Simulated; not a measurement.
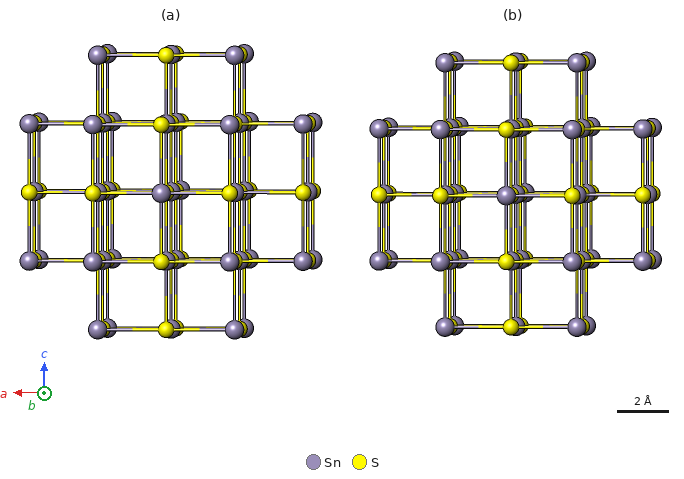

The structure of solid SnS (set up in Fm-3m) before (left) and after (right) a relaxation, at one scale.

The picture is a ball-and-stick view of the conventional cell (4 times the calculation's cell), seen from a free direction. Lengths and directions refer to the drawn axes.

Case: relaxed at 35 GPa.

Level of theory: DFT PBE+D3(BJ), scalar-relativistic, plane waves, PAW.

The input:
```yaml
crystal:
  lattice:
    - [0.0, 2.6944171179, 2.6944171179]
    - [2.6944171179, 0.0, 2.6944171179]
    - [2.6944171179, 2.6944171179, 0.0]
  atoms:
    - { symbol: Sn, position: [0.5, 0.5, 0.5] }
    - { symbol: S, position: [0.0, 0.0, 0.0] }
basis:
  ecutwfc: 420
kpoints:
  mp_grid: { grid: [12, 12, 12] }
hamiltonian:
  xc: pbe
  dispersion: d3bj
scf:
  occupations: { method: fixed }
output:
  forces: true
  stress: true
  eigenvalues: true
relax:
  adjacent_minimum: "off"
  f_tol: 0.001
  max_steps: 60
  cell: { stress_tol: 0.02, p_target: 35.0 }
```

Run as
```bash
dft run input.yaml --threads 1 --pin off --max-ram 3072MiB --backend cpu --events-out ev --progress --plain --runs-dir out
```

**What changed between the two?**

Over 4 accepted moves (5 points after the start) the energy rises by 0.669 eV per cell of the calculation. With the target pressure of 35 GPa, the enthalpy E + pV changes by −0.239 eV per cell of the calculation. All forces vanish by symmetry, so only the cell relaxes. The pressure goes from 18.00 to 35.00 GPa. At 1 point the geometry stayed and the basis and grid were re-selected for the new cell (energy shift of 1.4 meV per cell of the calculation at most each time). The atoms keep their places relative to the cell (all moves are under 0.005 Å). The volume changes by −10.6 %, with a = b = c 5.389 → 5.191 Å (−3.7 %). Some distances before and after: Sn1–S2 2.694 → 2.595 Å. The space group stays Fm-3m (No. 225). The run took 5.3 s on 1 thread of AMD EPYC 9R45 96-Core Processor (Zen 5), on a shared host, peak memory 0.41 GiB.
